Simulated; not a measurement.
**Run report: AgRhO2, band-structure calculation (part 2 of 2)**

Continued. System: AgRhO2 (R-3m, 4 atoms in the cell). Method: DFT, r2SCAN, plane waves, PAW, no spin polarisation; cutoff 500 eV, 10×10×10 k-mesh, fixed occupations. The structure derives from a Materials Project entry. The geometry comes from this level: r2SCAN (a point of a series of strains). It belongs to a series of runs on one base structure; here: biaxial_xy strain +1.8%.

Geometry of the input (Å; fractional positions):
```
1.5648  0.9034  6.2288
-1.5648  0.9034  6.2288
0.0000  -1.8068  6.2288
Ag 0.0000  0.0000  0.0000
Rh 0.5000  0.5000  0.5000
O  0.8864  0.8864  0.8864
O  0.1136  0.1136  0.1136
```

**File bands.tsv, continued**
```
0.000000	-93.852585	-80.725727	-56.500716	-56.447106	-56.447106	-47.813058	-47.813058	-47.674111	-20.644300	-19.276487	-7.703322	-6.527901	-6.527901	-4.957751	-4.029528	-4.029528	-3.689429	-3.299955	-3.299955	-2.807172	-2.807172	-1.622415	-1.622415	-0.771139	1.578826	3.321798	3.321798	6.139452	8.189293
0.504369	-93.852566	-80.725684	-56.500701	-56.447101	-56.447101	-47.813048	-47.813048	-47.674149	-20.555054	-19.403991	-6.780461	-6.439857	-6.439857	-5.553549	-4.766186	-4.026747	-4.026747	-3.974711	-3.974711	-2.085620	-2.085620	-1.647110	-1.647110	0.000000	2.436764	3.179101	3.179101	4.654977	9.061916
1.788503	-93.848713	-80.713000	-56.495118	-56.482721	-56.478941	-47.918572	-47.906604	-47.646104	-19.704605	-19.585554	-6.554976	-6.322982	-5.888102	-5.617391	-4.826620	-4.531400	-3.913149	-3.735365	-3.438537	-2.855721	-1.977738	-1.422920	-0.432756	-0.054055	2.410373	2.439540	5.240149	6.207621	7.872476
2.137678	-93.848713	-80.713000	-56.495118	-56.482721	-56.478941	-47.918572	-47.906604	-47.646104	-19.704605	-19.585554	-6.554976	-6.322982	-5.888102	-5.617391	-4.826620	-4.531400	-3.913149	-3.735365	-3.438537	-2.855721	-1.977738	-1.422920	-0.432756	-0.054055	2.410373	2.439540	5.240149	6.207621	7.872476
2.861270	-93.849140	-80.714402	-56.495726	-56.494750	-56.459544	-47.957560	-47.845743	-47.649082	-19.804619	-19.562425	-7.077557	-6.288826	-5.675649	-5.342284	-5.030876	-4.796424	-4.529455	-2.961272	-2.933741	-2.673958	-1.424346	-1.194623	-0.909855	-0.573216	2.305609	3.046043	3.094657	5.882665	10.552404
3.564886	-93.848704	-80.712980	-56.495105	-56.481879	-56.479913	-47.915893	-47.909670	-47.646050	-19.700781	-19.588031	-6.558456	-6.224601	-5.991531	-5.608867	-4.878376	-4.494246	-3.876364	-3.770700	-3.440731	-2.840801	-1.973549	-1.430872	-0.407541	-0.068235	2.395127	2.434846	5.510481	5.961597	7.822934
3.904411	-93.848704	-80.712980	-56.495105	-56.481879	-56.479913	-47.915893	-47.909670	-47.646050	-19.700781	-19.588031	-6.558456	-6.224601	-5.991531	-5.608867	-4.878376	-4.494246	-3.876364	-3.770700	-3.440731	-2.840801	-1.973549	-1.430872	-0.407541	-0.068235	2.395127	2.434846	5.510481	5.961597	7.822934
4.546478	-93.849143	-80.714409	-56.495727	-56.494751	-56.459547	-47.957540	-47.845740	-47.649079	-19.901898	-19.457017	-7.466785	-6.152516	-5.867705	-5.240632	-4.841507	-3.799845	-3.790244	-3.707332	-3.311925	-2.933626	-2.225815	-0.971095	-0.908238	-0.345766	2.221063	2.961069	3.186688	6.497028	9.193577
6.169652	-93.850326	-80.718308	-56.497448	-56.478321	-56.455251	-47.907982	-47.834469	-47.657758	-20.035733	-19.544767	-7.201178	-5.954958	-5.930360	-5.716470	-4.668182	-4.075870	-4.075843	-3.482262	-3.341781	-3.127372	-2.432284	-1.056631	-0.723735	-0.289412	0.843514	3.072623	3.624336	7.628007	9.773018
9.030757	-93.852331	-80.724910	-56.500353	-56.450444	-56.447981	-47.823254	-47.815367	-47.672404	-20.493141	-19.428946	-6.695237	-6.613336	-6.369124	-5.366476	-4.524286	-4.190622	-4.054876	-4.046081	-3.954142	-2.441306	-2.362124	-1.400242	-1.332335	0.000461	2.213149	3.131892	3.231508	4.970851	9.397867
11.938642	-93.850124	-80.717637	-56.497153	-56.481142	-56.455988	-47.916508	-47.836404	-47.656270	-19.995670	-19.548460	-7.222786	-5.927118	-5.838826	-5.822250	-4.691685	-4.058743	-4.024686	-3.531353	-3.277940	-3.155382	-2.311322	-1.009873	-0.728382	-0.337535	0.827570	3.082169	3.663642	7.833625	9.277866
```

**File rho_z.tsv**
```
# z_ang	rho[e/angstrom^3]
# format = dft-planar-average/11
# lattice	1.564751569	0.903409739	6.228757322
# lattice	-1.564751569	0.903409739	6.228757322
# lattice	0.000000000	-1.806819479	6.228757322
# sites	4
# site	47	0.000000000	0.000000000	0.000000000
# site	45	0.000000000	0.000000000	9.343135982
# site	8	0.000000000	0.000000000	16.564429562
# site	8	0.000000000	0.000000000	2.121842403
0.000000	1.474116e0
0.270230	1.428898e0
0.540460	1.305236e0
0.810690	1.130689e0
1.080921	9.379168e-1
1.351151	7.641885e-1
1.621381	6.444108e-1
1.891611	5.960682e-1
2.161841	6.145431e-1
2.432071	6.799112e-1
2.702301	7.685648e-1
2.972532	8.516652e-1
3.242762	8.873819e-1
3.512992	8.516652e-1
3.783222	7.685648e-1
4.053452	6.799112e-1
4.323682	6.145431e-1
4.593912	5.960682e-1
4.864143	6.444108e-1
5.134373	7.641885e-1
5.404603	9.379168e-1
5.674833	1.130689e0
5.945063	1.305236e0
6.215293	1.428898e0
```

**File v_z.tsv**
```
# z_ang	v_es[eV]	v_tot[eV]
# format = dft-planar-average/11
# xc	r2scan
# density_cutoff_ev	2000
# datasets	Ag=:simpson_from_first_knot:soft:shift=0	Rh=:simpson_from_first_knot:soft:shift=0	O=:simpson_from_first_knot:soft:shift=0
# lattice	1.564751569	0.903409739	6.228757322
# lattice	-1.564751569	0.903409739	6.228757322
# lattice	0.000000000	-1.806819479	6.228757322
# sites	4
# site	47	0.000000000	0.000000000	0.000000000
# site	45	0.000000000	0.000000000	9.343135982
# site	8	0.000000000	0.000000000	16.564429562
# site	8	0.000000000	0.000000000	2.121842403
0.000000	5.327894e0	-8.569926e0
0.270230	5.477869e0	-8.292684e0
0.540460	5.945716e0	-7.524106e0
0.810690	6.637410e0	-6.445121e0
1.080921	7.204521e0	-5.442735e0
1.351151	7.510846e0	-4.683762e0
1.621381	7.650885e0	-4.083178e0
1.891611	7.648577e0	-3.700081e0
2.161841	7.568388e0	-3.500563e0
2.432071	7.317717e0	-3.534229e0
2.702301	6.867018e0	-3.844976e0
2.972532	6.516285e0	-4.094898e0
3.242762	6.409081e0	-4.147887e0
3.512992	6.516285e0	-4.094898e0
3.783222	6.867018e0	-3.844976e0
4.053452	7.317717e0	-3.534229e0
4.323682	7.568388e0	-3.500563e0
4.593912	7.648577e0	-3.700081e0
4.864143	7.650885e0	-4.083178e0
5.134373	7.510846e0	-4.683762e0
5.404603	7.204521e0	-5.442735e0
5.674833	6.637410e0	-6.445121e0
5.945063	5.945716e0	-7.524106e0
6.215293	5.477869e0	-8.292684e0
```

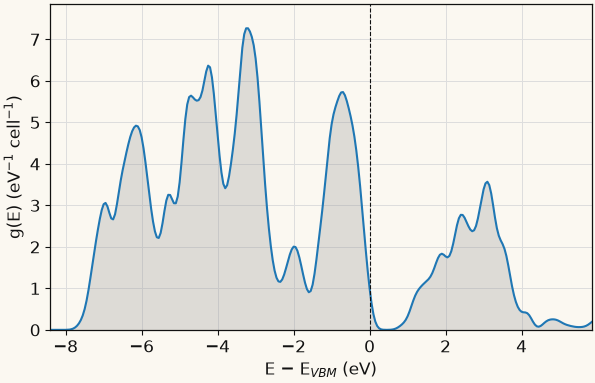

**Figure 1.** Density of states (the curve is built from the levels of the k mesh with Gaussians 0.3 eV wide, which also blur the band edges), with energies from the valence-band top. There is a gap of 0.84 eV on the k-point mesh. Small ripples come from the finite k-point mesh.

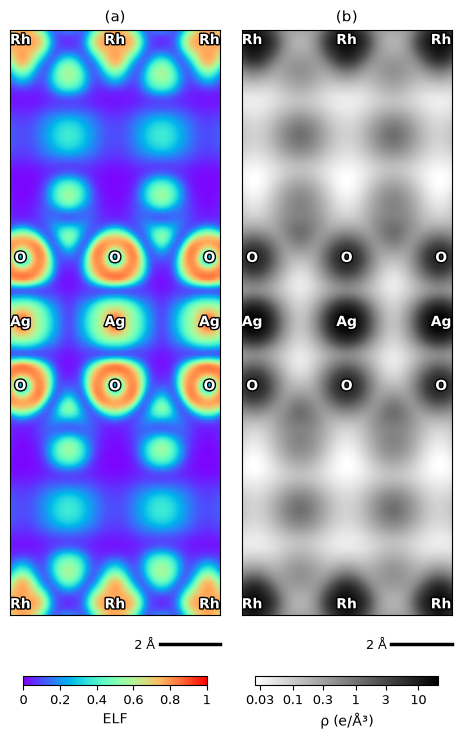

**Figure 2.** (a) ELF; (b) valence electron density on the (100) plane of the conventional cell. Ag–O (2.12 Å): the density is about 0.58 e/Å³ at the midpoint; the ELF peaks at about 0.85 in the valence shell of O, 0.6 Å from its nucleus, and drops to about 0.10 between the two atoms. Away from the nuclei the density in this plane falls to 0.03 e/Å³ at its lowest. The strong features right at Ag and Rh lie inside the PAW spheres (semicore, d or f shells) and say nothing about bonding. The fields are those of the smooth PAW valence density.

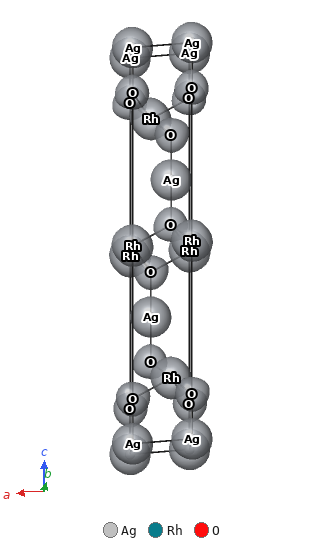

**Figure 3.** Isosurface of the valence charge density (pseudo) at 0.8 e/Å³ (grey), seen at an oblique angle. Sticks mark near contacts. The outline is the cell set on symmetry axes. At this value the density breaks into separate islands; it holds about 80 % of the electrons treated as valence (semicore included). It is pinched off along the Rh–O (2.06 Å) and Ag–O (2.12 Å) contacts. On the grid the lowest density along these lines, outside the cores, is 0.66 e/Å³ (Rh–O, 2.06 Å) and 0.57 e/Å³ (Ag–O, 2.12 Å).

**Results in brief**

| quantity | value |
| --- | --- |
| outcome | converged |
| space group (tolerance 0.01 Å) | R-3m (166) |
| electrons treated | 48 |
| free energy | −15154.0237 eV |
| Fermi energy | 12.371 eV |
| gap on the k-point mesh | 0.84 eV |
| pressure | −5.05 GPa |
| largest force (length of the vector) | 0.001 eV/Å |
| wall time | 7.7 s (CPU time 30 s) |
| peak memory | 0.59 GiB |

**Notes**

The cell is under a tension of 5.1 GPa at this level, so it is not at its volume of zero pressure.

Hardware: 4 threads of Arm Neoverse V1. The host was shared, and the program was a development build.
